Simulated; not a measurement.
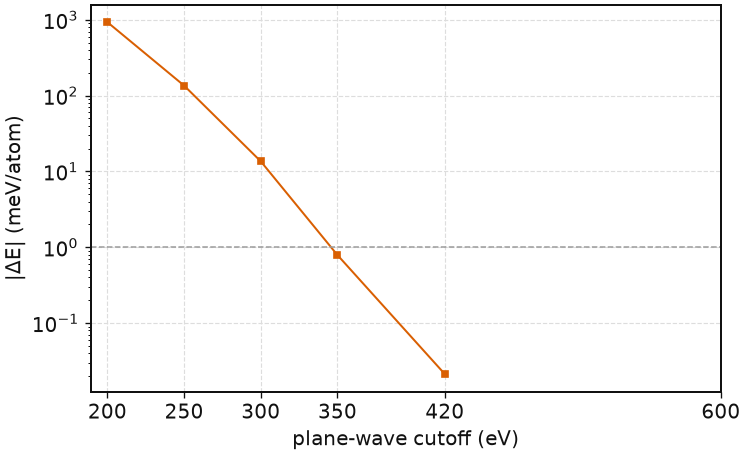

Convergence test: the plane-wave cutoff (density cutoff scaled with it) is varied and all else is held.
The run: K (P-1, 2 atoms in the cell), by the program, DFT PBEsol, scalar-relativistic, plane waves, PAW; 8×8×4 k-mesh, Gaussian smearing of 0.1 eV.
ΔE is the free energy less its value at the largest setting, 600 eV.
Dashed lines or grey bands mark the tolerance: 1 meV/atom.

### What is enough for the free energy to 1 meV/atom?

The free energy is within 1 meV/atom of the largest setting's value from 350 eV on. It is off by 930 meV/atom at 200 eV, 140 meV/atom at 250 eV and 14 meV/atom at 300 eV (always above it). The smaller bases give higher energies, which fall towards the limit as the basis grows.

Run times: 6 timed runs behind this (PBEsol single point; inputs of 2 atoms) took 1.5 to 5.1 s of wall time each (median 2.4 s), on 2 threads (processor not recorded). The program was a development build.
